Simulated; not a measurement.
# ZrS2: a changed input and its effect

System: ZrS2 (P-3m1, 3 atoms in the cell).
Method of run 1: DFT PBE+D3(BJ), scalar-relativistic, plane waves, PAW, no spin polarisation.

The structure derives from a Materials Project entry. Text and figures count atoms from 1; the logs count them from 0 in places.

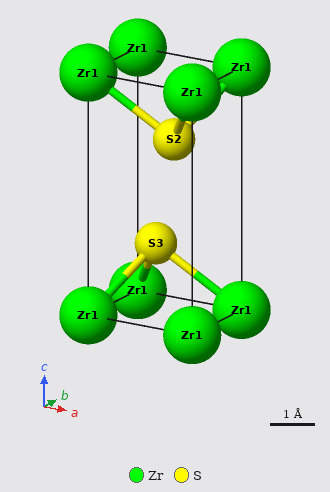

Fig. 1: The structure as given in the input (ball-and-stick view of the cell of the calculation, seen slightly off an axis; atoms are numbered from 1 in the order of the input). An atom can appear more than once, as a periodic image.

**Input file, run 1**
```yaml
crystal:
  lattice:
    - [3.6346710761, 0.0, 0.0]
    - [-1.817335538, 3.1477174863, 0.0]
    - [0.0, 0.0, 5.7209341522]
  atoms:
    - { symbol: Zr, position: [0.0, 0.0, 0.0] }
    - { symbol: S, position: [0.6666666667, 0.3333333333, 0.7446994448] }
    - { symbol: S, position: [0.3333333333, 0.6666666667, 0.2553005552] }
basis:
  ecutwfc: 420
kpoints:
  mp_grid: { grid: [12, 12, 6] }
hamiltonian:
  xc: pbe
  dispersion: d3bj
scf:
  occupations: { method: gaussian, width: 0.02 }
output:
  forces: true
  stress: true
  eigenvalues: true
relax:
  adjacent_minimum: "off"
  f_tol: 0.005
  max_steps: 80
  cell: { stress_tol: 0.05 }
```

Command:
```bash
dft run input.yaml --threads 1 --pin off --max-ram 2560MiB --backend cpu --events-out ev --progress --plain --runs-dir out
```

Hardware: 1 thread of Arm Neoverse V1, 24 GiB of memory available, shared host.

**Output, shortened to warnings, some set-up lines, iterations and results (run 1)**
```
Basis set: ecut = 420 eV, 1255 PW (Γ), exchange–correlation on 50×50×80 points (8 copies of the dense FFT grid, shifted against one another)
Symmetry: 12 space group operations
k-points: 100 of 864
Initial density: superposition of atomic densities (neutral atoms: chi_scale 0, normalization atom), corrected by the library's trained network
[...]
SCF iter   1: F=—  HF=-5993.669874 eV  |F-HF|=—  |Δ(HF+E_count)|=         —  Δρ=1.38e-3  dr2=1.62e-3  ethr=1.77e-3  ⟨swp⟩=6.1  Hψ=8937  notcnv=0
SCF iter   2: F=—  HF=-5993.669009 eV  |F-HF|=—  |Δ(HF+E_count)|=   8.65e-4  Δρ=7.23e-4  dr2=3.61e-4  ethr=6.77e-6  ⟨swp⟩=2.2  Hψ=3447  notcnv=0
SCF iter   3: F=—  HF=-5993.669186 eV  |F-HF|=—  |Δ(HF+E_count)|=   1.77e-4  Δρ=1.40e-4  dr2=1.09e-5  ethr=1.51e-6  ⟨swp⟩=2.0  Hψ=2202  notcnv=0
SCF iter   4: F=—  HF=-5993.669223 eV  |F-HF|=—  |Δ(HF+E_count)|=   3.77e-5  Δρ=3.55e-5  dr2=1.42e-6  ethr=4.54e-8  ⟨swp⟩=2.0  Hψ=2436  notcnv=0
SCF iter   5: F=-5993.669224 eV  HF=-5993.669224 eV  |F-HF|=9.29e-8  |Δ(HF+E_count)|=   6.11e-7  Δρ=9.85e-6  dr2=9.56e-8  ethr=5.93e-9  ⟨swp⟩=2.0  Hψ=2205  notcnv=0
SCF iter   6: F=-5993.669224 eV  HF=-5993.669224 eV  |F-HF|=6.99e-9  |Δ(HF+E_count)|=   1.10e-7  Δρ=2.43e-6  dr2=5.83e-9  ethr=3.98e-10  ⟨swp⟩=2.6  Hψ=5656  notcnv=0
SCF 1 converged in 6 iterations: F = -5993.669224 eV  dr2 = 5.83e-9
relax step   1: F+E_penalty+E_count = -5993.66922411 eV  Δ(F+E_penalty+E_count) = +0.000e0 eV  max|allowed force component| = 2.385e-4 eV/Å  Δτ_max = 0.0000 Å  P = -0.003 GPa …
SCF iter   1: F=—  HF=-5993.669197 eV  |F-HF|=—  |Δ(HF+E_count)|=         —  Δρ=2.56e-6  dr2=6.81e-9  ethr=1.70e-7  ⟨swp⟩=3.1  Hψ=12840  notcnv=0
SCF iter   2: F=—  HF=-5993.669224 eV  |F-HF|=—  |Δ(HF+E_count)|=   2.76e-5  Δρ=1.44e-6  dr2=1.52e-9  ethr=2.84e-11  ⟨swp⟩=3.1  Hψ=3587  notcnv=0
SCF iter   3: F=—  HF=-5993.669224 eV  |F-HF|=—  |Δ(HF+E_count)|=   3.45e-9  Δρ=8.43e-7  dr2=6.39e-10  ethr=6.34e-12  ⟨swp⟩=2.0  Hψ=2042  notcnv=0
SCF iter   4: F=-5993.669224 eV  HF=-5993.669224 eV  |F-HF|=1.73e-11  |Δ(HF+E_count)|=   2.26e-9  Δρ=1.60e-7  dr2=1.68e-11  ethr=1.00e-12  ⟨swp⟩=5.0  Hψ=8350  notcnv=0
SCF 2 converged in 4 iterations: F = -5993.669224 eV  dr2 = 1.68e-11
relax step   2: F+E_penalty+E_count = -5993.66922412 eV  Δ(F+E_penalty+E_count) = -3.570e-9 eV  max|allowed force component| = 2.340e-4 eV/Å  Δτ_max = 0.0000 Å  P = -0.004 …
basis re-selected at this cell: Δ(F+E_penalty+E_count) = -3.570e-9 eV, ΔP = -0.000 GPa vs the last step (what re-selecting the basis moved, of the pressure what is left beyond the Pulay correction that the steps carried, after the strain that the cell walked since its last selection, with what the …
SCF converged after 4 iterations
Free energy (F): -5993.669224 eV
Harris-Foulkes:  -5993.669224 eV  (|F-HF|=1.73e-11)
Internal energy: -5993.669224 eV  (E = F + TS)
E sigma→0 (E₀):  -5993.669224 eV
Fermi energy:    8.125244 eV
--- Per-component energies (eV) ---
  E_band       = -152.339893
  E_kinetic    = 547.686525
  E_local      = -1223.994647  (includes V_loc(G=0)·N_el)
  E_nonlocal   = 134.712022
  E_hartree    = 423.022446
  E_xc         = -357.272137
  E_vxc        = -367.528251  (∫ρ·V_xc dr)
  E_paw        = -4153.884279  (= ΣΔE_a)
  E_vpaw       = -89.260382  (= ΣTr[D̂ρ^β])
  E_aug_tail   = 0.000027  (compensation charges beyond the density's cutoff)
  E_ewald      = -1362.848913
  E_disp       = -1.090267  (pairwise vdW)
  E_smearing   = -0.000000  (= −TS)
  E_closure    = 0.000000  (closes the sum)
  Σ components = -5993.669224   (vs F -5993.669224, Δ=0.00e0)
--- Forces (eV/Å), atoms counted from 1 ---
  atom   1  Zr    -0.00000000     0.00000000     0.00000000
  atom   2  S      0.00000000     0.00000000    -0.00023398
  atom   3  S     -0.00000000    -0.00000000     0.00023398
  max |Σ_I F_I| component: 1.85e-17 eV/Å
--- Stress (GPa, compression-positive) ---
       -0.002155       0.000000      -0.000000
        0.000000      -0.002155       0.000000
       -0.000000       0.000000      -0.006249
  P = ⅓ Tr σ = -0.0035 GPa (-0.035 kbar)
--- Relaxed structure (1 steps of the walk, 1 accepted, 1 SCFs on fresh bases) ---
  F+E_penalty+E_count = -5993.66922412 eV   max|allowed force component| = 2.340e-4 eV/Å   (the final SCF, on the basis selected at the relaxed cell)
  cell:  # Å, volume = 65.4527 Å³
    - [3.634671076098197, -2.8867542903597893e-11, 0.0]
    - [-1.8173355380240985, 3.147717486315995, 0.0]
    - [0.0, 0.0, 5.7209341522]
  atoms:
    - { symbol: Zr, position: [0.0, 0.0, 0.0] }
    - { symbol: S, position: [0.6666666666666666, 0.3333333333333333, 0.7446994448000002] }
    - { symbol: S, position: [0.33333333333333326, 0.6666666666666666, 0.2553005552] }
```

Run 2 used a changed input.

**The two runs side by side**

```csv
quantity,run 1,run 2
outcome,converged,converged
free energy per atom (eV),−1997.8897,−1997.8633
gap on the mesh (eV),0.66,0.68
pressure (GPa),0.00,0.00
volume per atom (Å³),21.82,22.05
largest force (eV/Å),0.000,0.001
SCF iterations,10,35
irreducible k-points,100,20
wall time (shared host),14 s,15 s
```

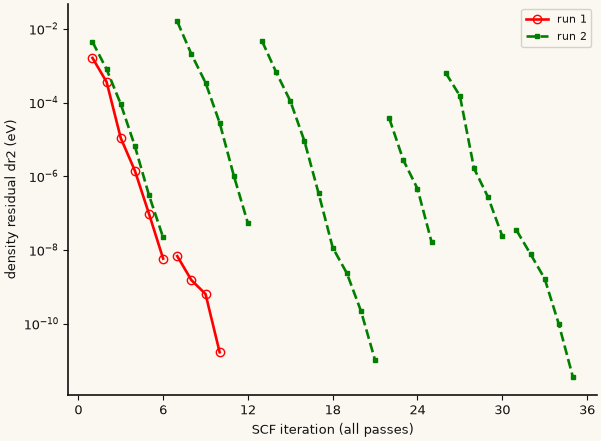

Fig. 2: Convergence of the two runs: density residual dr2 against the SCF iteration. A break in a curve parts two SCF passes. Run 1 takes 10 iterations in all, and run 2 takes 35.

What was changed in the input?

The change (lines with − go, lines with + come):
```diff
+  symmetry: { detect: false }
-  mp_grid: { grid: [12, 12, 6] }
+  mp_grid: { grid: [4, 4, 2] }
```

The free energy of run 2 is 26.5 meV per atom higher, which measures how much it depends on this numerical setting. The volume per atom goes from 21.82 to 22.05 Å³. The SCF takes 35 iterations over all geometry steps against 10. The irreducible k-points go from 100 to 20.

**Output, shortened to warnings, some set-up lines, iterations and results (run 2)**
```
Basis set: ecut = 420 eV, 1255 PW (Γ), exchange–correlation on 50×50×80 points (8 copies of the dense FFT grid, shifted against one another)
Symmetry: 1 space group operations
k-points: 20 of 32 (time reversal used)
Initial density: superposition of atomic densities (neutral atoms: chi_scale 0, normalization atom), corrected by the library's trained network
[...]
SCF iter   1: F=—  HF=-5993.588865 eV  |F-HF|=—  |Δ(HF+E_count)|=         —  Δρ=2.14e-3  dr2=4.43e-3  ethr=1.77e-3  ⟨swp⟩=6.1  Hψ=1756  notcnv=0
SCF iter   2: F=—  HF=-5993.587194 eV  |F-HF|=—  |Δ(HF+E_count)|=   1.67e-3  Δρ=9.16e-4  dr2=7.95e-4  ethr=1.84e-5  ⟨swp⟩=2.9  Hψ=776  notcnv=0
SCF iter   3: F=—  HF=-5993.587218 eV  |F-HF|=—  |Δ(HF+E_count)|=   2.35e-5  Δρ=3.44e-4  dr2=9.14e-5  ethr=3.31e-6  ⟨swp⟩=2.0  Hψ=440  notcnv=0
SCF iter   4: F=—  HF=-5993.587275 eV  |F-HF|=—  |Δ(HF+E_count)|=   5.75e-5  Δρ=1.01e-4  dr2=6.59e-6  ethr=3.81e-7  ⟨swp⟩=2.0  Hψ=440  notcnv=0
SCF iter   5: F=—  HF=-5993.587279 eV  |F-HF|=—  |Δ(HF+E_count)|=   3.72e-6  Δρ=1.66e-5  dr2=3.05e-7  ethr=2.74e-8  ⟨swp⟩=2.2  Hψ=503  notcnv=0
[... 37 lines ...]
SCF iter   3: F=—  HF=-5993.589787 eV  |F-HF|=—  |Δ(HF+E_count)|=   1.51e-7  Δρ=2.15e-6  dr2=1.66e-9  ethr=3.22e-11  ⟨swp⟩=2.2  Hψ=557  notcnv=0
SCF iter   4: F=—  HF=-5993.589787 eV  |F-HF|=—  |Δ(HF+E_count)|=   9.88e-9  Δρ=4.50e-7  dr2=9.72e-11  ethr=6.91e-12  ⟨swp⟩=2.1  Hψ=470  notcnv=0
SCF iter   5: F=-5993.589787 eV  HF=-5993.589787 eV  |F-HF|=4.55e-12  |Δ(HF+E_count)|=  5.16e-10  Δρ=7.66e-8  dr2=3.52e-12  ethr=1.00e-12  ⟨swp⟩=6.0  Hψ=1460  notcnv=0
SCF 6 converged in 5 iterations: F = -5993.589787 eV  dr2 = 3.52e-12
relax step   6: F+E_penalty+E_count = -5993.58978749 eV  Δ(F+E_penalty+E_count) = -7.234e-5 eV  max|allowed force component| = 9.864e-4 eV/Å  Δτ_max = 0.0000 Å  P = -0.004 …
basis re-selected at this cell: Δ(F+E_penalty+E_count) = -7.234e-5 eV, ΔP = +0.001 GPa vs the last step (what re-selecting the basis moved, of the pressure what is left beyond the Pulay correction that the steps carried, after the strain that the cell walked since its last selection, with what the …
WARN: the relaxation ended near the 12 symmetry operations of its rattled start. A stable structure does so, and so can a saddle point along a move or strain that wasn't checked. `relax.random_displacement` or `relax.escape_saddle: true` tries the moves, and a distorted `crystal.lattice` a strain
SCF converged after 5 iterations
Free energy (F): -5993.589787 eV
Harris-Foulkes:  -5993.589787 eV  (|F-HF|=4.55e-12)
Internal energy: -5993.589787 eV  (E = F + TS)
E sigma→0 (E₀):  -5993.589787 eV
Fermi energy:    8.018199 eV
--- Per-component energies (eV) ---
  E_band       = -155.641996
  E_kinetic    = 547.716206
  E_local      = -1235.672801  (includes V_loc(G=0)·N_el)
  E_nonlocal   = 134.531500
  E_hartree    = 427.235728
  E_xc         = -357.256796
  E_vxc        = -367.492241  (∫ρ·V_xc dr)
  E_paw        = -4153.841933  (= ΣΔE_a)
  E_vpaw       = -89.196142  (= ΣTr[D̂ρ^β])
  E_aug_tail   = 0.000027  (compensation charges beyond the density's cutoff)
  E_ewald      = -1355.223674
  E_disp       = -1.078045  (pairwise vdW)
  E_smearing   = -0.000000  (= −TS)
  E_closure    = 0.000000  (closes the sum)
  Σ components = -5993.589787   (vs F -5993.589787, Δ=0.00e0)
--- Forces (eV/Å), atoms counted from 1 ---
  atom   1  Zr    -0.00011692     0.00098636     0.00022758
  atom   2  S      0.00000917    -0.00050358     0.00028125
  atom   3  S      0.00010776    -0.00048284    -0.00050917
  max |Σ_I F_I| component: 3.36e-7 eV/Å
--- Stress (GPa, compression-positive) ---
       -0.002264       0.000071      -0.000821
        0.000071      -0.000586      -0.000042
       -0.000821      -0.000042      -0.008514
  P = ⅓ Tr σ = -0.0038 GPa (-0.038 kbar)
--- Relaxed structure (5 steps of the walk, 4 accepted, 1 SCFs on fresh bases) ---
  F+E_penalty+E_count = -5993.58978749 eV   max|allowed force component| = 9.864e-4 eV/Å   (the final SCF, on the basis selected at the relaxed cell)
  cell:  # Å, volume = 66.1356 Å³
    - [3.653551651804061, 4.1829117519522024e-6, 0.00018920064125648698]
[...]
```

For run 2: These settings are looser than, or depart from, a standard set-up, so the numbers are not reference values for this system. The mesh needn't hold the band edges, so the true gap of this method can differ.
